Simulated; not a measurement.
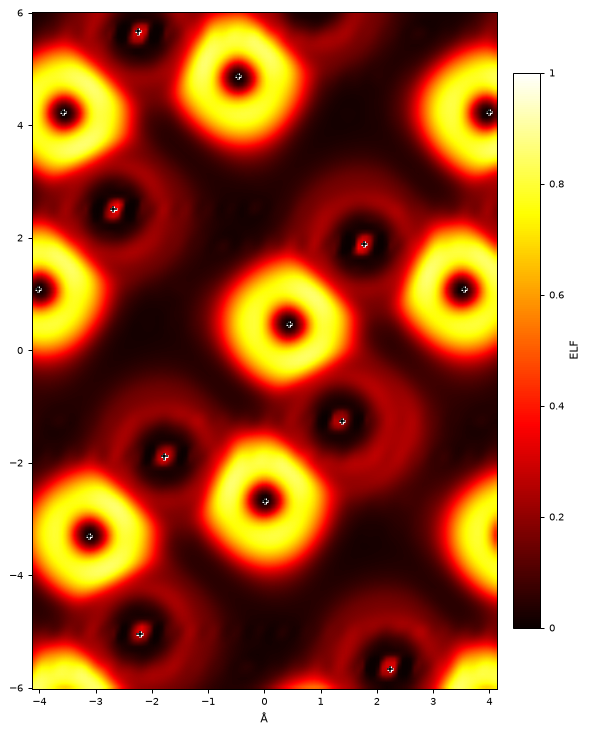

The electron localisation function on a plane through atoms (crosses mark nuclei in the plane).

The calculation used an electronic-structure code, DFT PBEsol, scalar-relativistic, plane waves, PAW.

Candidates:
A. Hf₅GaSi₆O₂₄ (cell charge −1, with a compensating background) (cell with a defect), a = 6.58 Å, b = 6.58 Å, c = 10.09 Å, α = 109.04°, β = 109.04°, γ = 90.00°. 
B. Ga₁₈N₁₇ (cell with a defect), a = 7.57 Å, b = 7.57 Å, c = 7.57 Å, α = 78.22°, β = 78.22°, γ = 78.22°. Spin-polarised.
C. AlN, a = 7.34 Å, b = 7.34 Å, c = 7.34 Å, α = 79.00°, β = 79.00°, γ = 79.00°. Space group P6₃mc; a cell that goes back to a database of computed crystals (as listed there, or changed since), not necessarily the ambient phase.

Q: Which system is this?

A: Candidate B: Ga₁₈N₁₇ on the (101̄) plane of the calculation cell, which holds Ga and N. Ga–N (1.96 Å): the ELF peaks at about 0.85 in the valence shell of N, 0.7 Å from its nucleus, and is about 0.45 at the midpoint.

Wall time of the runs: PBEsol single point (36 atoms), 2.3 s; PBEsol relaxation (2 runs, 35 to 36 atoms), 16 s to 2 min each. They ran on 8 threads of Arm Neoverse V1. This isn't a like-for-like benchmark. The hosts were shared, so the times are rough. The program was a development build.
